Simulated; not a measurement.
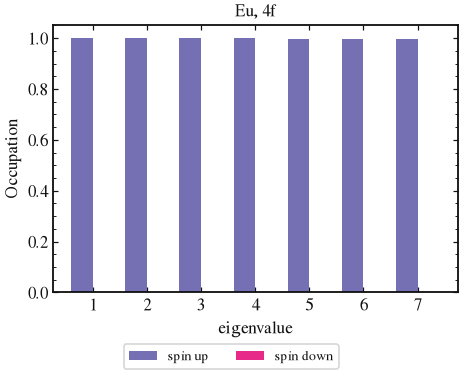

Eigenvalues of the local occupation matrix of the f shell (Löwdin-orthogonalised atomic projectors). System: EuMg₂Bi₂, space group P-3m1, 5 atoms in the cell, EuMg2Bi2 type. Method: DFT PBE+U, scalar-relativistic, plane waves, PAW, Ueff = 6 eV on Eu f, spin-polarised, 4×4×2 k mesh, Gaussian smearing of 0.05 eV.

Counting eigenvalues over 0.6 as filled, Eu has 7 filled f states (f⁷), 7 up and 0 down; the eigenvalues sum to 7.0.

The k mesh is coarse for this system. Spin-orbit coupling is left out, which matters for Bi and Eu. Open shells can settle in several states, and this one need not be the lowest.

Cost: the PBE+U single point behind this (5 atoms in its input) took 12 s of wall time on 4 threads of Arm Neoverse V2, with a peak memory of 0.57 GiB. The host was shared, and the program was a development build.
